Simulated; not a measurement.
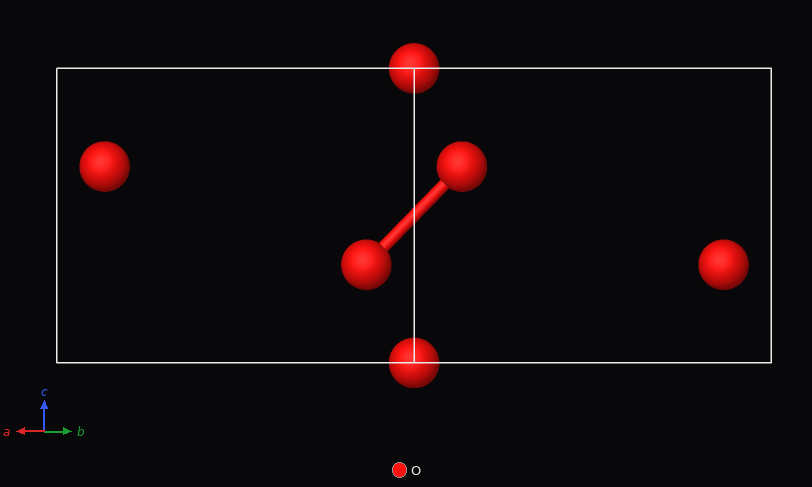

Crystal structure, ball-and-stick style, seen along [110]. Thin lines show the conventional unit cell, with boundary atoms drawn in all their periodic places.

Unit-cell dimensions: a = 4.328 Å, b = 4.328 Å, c = 3.090 Å, α = 90.00°, β = 90.00°, γ = 120.00°.

Count the atoms in the cell.

3 (oxygen), counting shared atoms by their share.

How do the bonded atoms link up through the crystal?

The bonds build O chains along [001].

Provenance: a structure as deposited in the Crystallography Open Database, with elements exchanged, so it need not be a known form of the compound. Earlier steps of the study, as a rule a relaxation of our own, may have changed the cell and positions, so they can lie some per cent off the listed ones. It went into a calculation with the program.

The run behind this (3 atoms in its input, 2 SCF iterations) took 7.6 s on one thread of Arm Neoverse V1, with a peak memory of 0.29 GiB. The host was shared, and the program was a development build.
